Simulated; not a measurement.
SrSn$_{15}$S$_{32}$: several calculations on one system

**1. Relaxation**

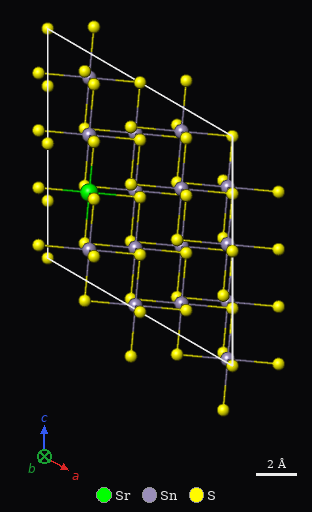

A defect cell of composition SrSn₁₅S₃₂, before the relaxation. Style: ball-and-stick. Shown: the cell of the calculation (origin shifted), along the b axis.

Case: Sr on a Sn site (a), charge +0, atoms relaxed at the host's cell.

Theory: DFT PBE, scalar-relativistic, plane waves, PAW.

(plane-wave cutoff 420 eV; k-point mesh 2 × 2 × 2; occupations gaussian; smearing width 0.01 eV; mesh shifted by (0.5, 0.5, 0.5); no spin polarisation; atoms relaxed in a fixed cell; force threshold 0.025 eV/Å; at most 45 steps)

```
Sr Sn S
1.0
     7.40625    6.41400    6.82768
    -7.40625    6.41400   -6.82768
    -7.40625   -6.41400    6.82768
Sr Sn S
1 15 32
Direct
  0.00000 0.75000 0.75000
  0.25000 0.12500 0.87500
  0.00000 0.50000 0.50000
  0.25000 0.87500 0.62500
  0.00000 0.25000 0.25000
  0.50000 0.25000 0.75000
  0.25000 0.62500 0.37500
  0.75000 0.62500 0.87500
  0.00000 0.00000 0.00000
  0.50000 0.00000 0.50000
  0.25000 0.37500 0.12500
  0.75000 0.37500 0.62500
  0.50000 0.75000 0.25000
  0.75000 0.12500 0.37500
  0.50000 0.50000 0.00000
  0.75000 0.87500 0.12500
  0.27489 0.91667 0.85822
  0.52489 0.29167 0.98323
  0.27489 0.66667 0.60822
  0.52489 0.04167 0.73322
  0.27489 0.41667 0.35822
  0.77489 0.41667 0.85823
  0.52489 0.79167 0.48322
  0.02489 0.79167 0.98322
  0.27489 0.16667 0.10822
  0.77489 0.16667 0.60823
  0.52489 0.54167 0.23322
  0.02489 0.54167 0.73322
  0.77489 0.91667 0.35822
  0.02489 0.29167 0.48322
  0.77489 0.66667 0.10822
  0.02489 0.04167 0.23322
  0.47511 0.70833 0.01678
  0.72511 0.08333 0.14178
  0.47511 0.45833 0.76678
  0.72511 0.83333 0.89178
  0.47511 0.20833 0.51677
  0.97511 0.20833 0.01678
  0.72511 0.58333 0.64178
  0.22511 0.58333 0.14178
  0.47511 0.95833 0.26678
  0.97511 0.95833 0.76678
  0.72511 0.33333 0.39178
  0.22511 0.33333 0.89178
  0.97511 0.70833 0.51677
  0.22511 0.08333 0.64178
  0.97511 0.45833 0.26678
  0.22511 0.83333 0.39178
```

Question: Where does the relaxation end?

Answer: The largest moves, 0.32 Å, are those of S17 and S39. S17 goes roughly along [1 1 0]. By element the largest moves are S 0.32 Å, Sn 0.04 Å. Sr stays in place. The cell doesn't change. Some distances before and after: Sr1–S17 2.599 → 2.898 Å, Sn12–S28 2.599 → 2.553 Å, Sn12–S39 2.599 → 2.564 Å, Sn10–S26 2.599 → 2.574 Å. Bond angles that change, for instance: S24–Sn9–S42 89.1° → 102.0°, S28–Sn12–S39 89.1° → 101.5°, S24–Sn9–S38 180.0° → 173.2°. Over 4 geometry steps the energy falls by 1.717 eV per cell of the calculation. Largest force component: 1.9 eV/Å at the start, 0.024 eV/Å at the end. The run took 4.8 min on 4 threads of Intel(R) Xeon(R) Platinum 8259CL CPU @ 2.50GHz (Skylake/Cascade Lake), with other jobs on the host, peak memory 6.2 GiB.

History of the run:

```csv
step,"E − E(0), meV/atom","largest force component, eV/Å"
0,0.00,1.9003
1,-30.90,0.5616
2,-33.67,0.2267
3,-35.67,0.0716
4,-35.77,0.0238
```

The end point in the same view:

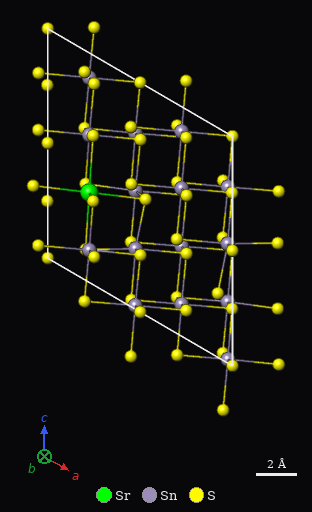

**2. Relaxation**

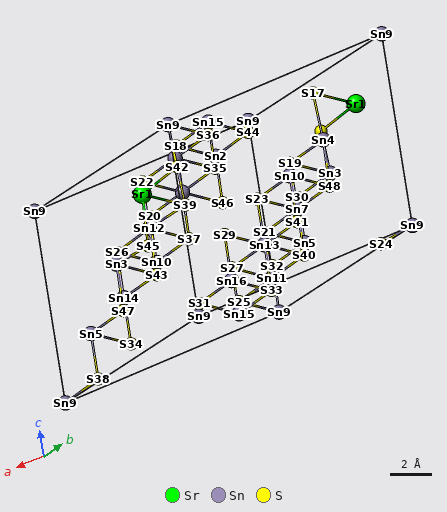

A defect cell of composition SrSn15S32 (cell charge −2), before the relaxation. A ball-and-stick model of the cell of the calculation, seen from a free direction.

Case: Sr on a Sn site (a), charge -2, atoms relaxed at the host's cell.

Level of theory: DFT PBE, scalar-relativistic, plane waves, PAW.

(plane-wave cutoff 420 eV; k-point mesh 2 × 2 × 2; occupations gaussian; smearing width 0.01 eV; mesh shifted by (0.5, 0.5, 0.5); no spin polarisation; atoms relaxed in a fixed cell; force threshold 0.025 eV/Å; at most 45 steps)

```xyz
48
Lattice="7.4062 6.4140 6.8277 -7.4062 6.4140 -6.8277 -7.4062 -6.4140 6.8277" Properties=species:S:1:pos:R:3 pbc="T T T"
Sr  -11.1094    0.0000    0.0000
Sn   -5.5709   -3.1933    6.8089
Sn   -7.3969    0.0000    0.0000
Sn   -9.2416    3.2207   -0.0187
Sn   -3.7031    0.0000    0.0000
Sn   -3.7031    0.0000    6.8277
Sn   -5.5506    3.1965    0.0027
Sn   -5.5709    3.1933    6.8464
Sn   -0.0094    0.0000    0.0000
Sn   -7.3750    6.4140    0.0000
Sn   -1.8556    3.1965    0.0027
Sn   -1.8353    3.1933    6.8464
Sn   -3.7031    6.4140    0.0000
Sn    1.8556    3.2175    6.8250
Sn   -0.0312    6.4140    0.0000
Sn   -1.8556    9.6315   -0.0027
S   -11.1094    2.4406    1.5468
S    -5.5806   -1.0483    8.2954
S    -7.3822    2.1543    1.4920
S    -1.8257   -1.0483    8.2954
S    -3.7031    2.1462    1.4856
S    -3.7031    2.1055    8.3288
S    -5.5318    5.3348    1.4841
S    -5.8081    5.2052   -5.2676
S    -0.0241    2.1543    1.4920
S     0.0379    2.1028    8.3053
S    -1.8745    5.3348    1.4841
S    -9.0044   -1.2088    1.5601
S    -3.7031    8.5525    1.4775
S    -5.5188   -1.0610    1.4759
S    -0.0379    8.5168    1.4777
S    -1.8874   -1.0610    1.4759
S    -1.8745    7.4932   -1.4841
S     3.7031    4.2678    5.3421
S    -5.5806    1.0483    5.3599
S    -7.4303    4.2597    5.3357
S    -1.8257    1.0483    5.3599
S     5.5188    7.4750    5.3518
S    -3.7031    3.9734    5.2809
S    -3.7031    4.2755   -1.4775
S    -5.5318    7.4932   -1.4841
S    -5.8081    7.6228    5.2676
S     0.0241    4.2597    5.3357
S    -7.4441   -2.1028    5.3500
S    -1.5981    7.6228    5.2676
S    -3.7031   -2.1055    5.3265
S     1.8874    7.4750    5.3518
S    -7.3684    4.3112   -1.4777
```

### Where does the relaxation end?

The largest moves, 0.047 Å, are those of Sn2, Sn4, Sn8 and Sn12. Sn12 goes along [−1 1 −1]. By element the largest moves are Sn 0.047 Å, S 0.033 Å. Sr stays in place. The cell doesn't change. Near-neighbour distances that change, for instance: Sn12–S26 2.613 → 2.635 Å, Sn12–S39 2.559 → 2.539 Å, Sn10–S20 2.589 → 2.575 Å, Sn10–S26 2.570 → 2.558 Å. Over 2 accepted moves (3 points after the start) the energy falls by 34.0 meV per cell of the calculation. Largest force component: 0.23 eV/Å at the start, 0.0098 eV/Å at the end. The line search rejected the trial step at point 1 of the run, counted from 0.

Step by step:

```json
{"step": "0", "E − E(0), meV/atom": "0.00", "largest force component, eV/Å": "0.2328", "note": ""}
{"step": "1", "E − E(0), meV/atom": "1.45", "largest force component, eV/Å": "0.3094", "note": "rejected"}
{"step": "2", "E − E(0), meV/atom": "-0.63", "largest force component, eV/Å": "0.0521", "note": ""}
{"step": "3", "E − E(0), meV/atom": "-0.71", "largest force component, eV/Å": "0.0098", "note": ""}
```

Limits of the set-up: the cell is charged, on a uniform background, and energies carry no finite-size correction.

**3. Defect**

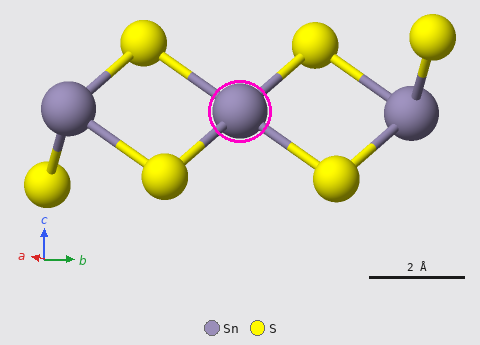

Perfect SnS2. The picture is a ball-and-stick view of the atoms within 5.4 Å of one point, in a slice 3.4 Å thick across the line of sight, seen from a free direction.

The calculation used DFT PBE, scalar-relativistic, plane waves, PAW. Settings: plane-wave cutoff 420 eV; k-point mesh 2 × 2 × 2; occupations gaussian; smearing width 0.01 eV; mesh shifted by (0.5, 0.5, 0.5); no spin polarisation. The cell is small and the k-mesh coarse, so the numbers are rough. The axes drawn are those of the host's conventional cell.

A tin atom is replaced by strontium at the ringed place, in charge state 0. The supercell has 48 sites, and the atoms are relaxed at the host's cell.

Question: How do the neighbours respond?

Answer: In the host the Sn atom has 6 S at 2.60 Å; the Sr atom ends with 6 S at 2.90 Å. Of the host's atoms, a sulfur atom moves furthest from its site, by 0.32 Å. Relaxing the atoms from the host's sites lowers the energy by 1.72 eV. At a tolerance of 0.02 Å the relaxed supercell has space group C2/m.

The relaxed defect, seen from the same direction:

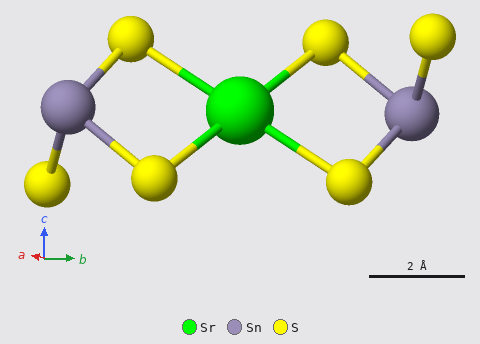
